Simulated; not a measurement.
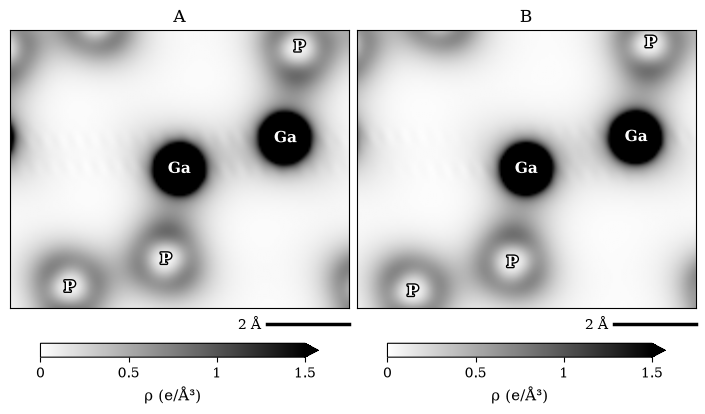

GaP. The valence pseudo-density of two cells that differ in size, on the (101̄) plane of each (indices in the axes of the calculation cell), at one length scale and on one colour scale; one has 19.1 and the other 21.2 Å³ an atom.

Theory: DFT LDA, scalar-relativistic, plane waves, PAW.

> Which panel shows the smaller cell, and what does the compression change?

Panel A is the smaller cell, by 10 % in volume. From the larger cell to the smaller, Ga–P goes from 2.33 to 2.25 Å, and the density at its midpoint from 0.57 to 0.64 e/Å³; the pressure goes from −3.0 to 5 GPa.

PAW datasets: the set soft_1.

Two timed runs behind this (LDA single point; inputs of 4 atoms) took 10 s of wall time each, on one thread of Intel Xeon Platinum 8259CL (Skylake/Cascade Lake). The hosts were shared with other jobs. The program was a development build.
